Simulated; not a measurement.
LiAu

Input file:

```
crystal:
  lattice:
    - [3.0839475442, 0.0, 0.0]
    - [0.0, 3.0839475442, 0.0]
    - [0.0, 0.0, 3.0839475442]
  atoms:
    - { symbol: Au, position: [0.5, 0.5, 0.5] }
    - { symbol: Li, position: [0.0, 0.0, 0.0] }
basis:
  ecutwfc: 420
  ecutrho_ratio: 4
kpoints:
  mp_grid: { grid: [12, 12, 12] }
hamiltonian:
  xc: pbe
scf:
  occupations: { method: gaussian, width: 0.05 }
output:
  forces: true
  stress: true
  eigenvalues: true
  eigenstates:
    nscf_kmesh: { grid: [20, 20, 20] }
    de_dk: true
    e_range: [-2.5, 2.5]
  write_density: true
  write_potential: true
  elf: true
  volumetric_format: npy
```

Run with:

```sh
dft run input.yaml --threads 4 --pin off --max-ram 9216MiB --backend cpu --events-out ev --progress --plain --runs-dir out
```

Below, planes, directions and counts refer to the conventional cell (a = 3.08 Å, b = 3.08 Å, c = 3.08 Å, α = 90.00°, β = 90.00°, γ = 90.00°).

Space group Pm-3m; a structure from a database of computed crystals, not necessarily the ambient phase; started from the LiAu prototype, which need not be the ambient phase; computed pressure about 2 GPa in this cell.

Level of theory: DFT PBE, scalar-relativistic, plane waves, PAW.

Q: What can the converged valence pseudo-density and electron localisation function tell about the bonding?

A: Li–Au (2.67 Å): ρ is about 0.24 e/Å³ halfway; the ELF is about 0.30 at the midpoint.

Q: Does the calculation make it a metal, or give it a gap?

A: It has no gap at the Fermi level at this level of theory.

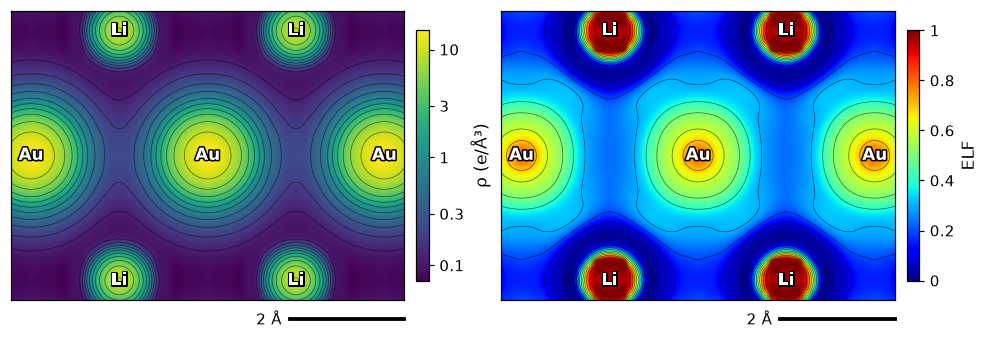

Computed valence pseudo-density and electron localisation function on the (101̄) plane of the conventional cell, in this order. 

The density is the valence pseudo-density of a PAW calculation; it isn't the true density close to the nuclei.

Run time: the PBE single point behind this (2 atoms in its input) took 2.3 s of wall time on 4 threads of Arm Neoverse V1, with a peak memory of 0.36 GiB. The host was shared with other jobs. The program was a development build.
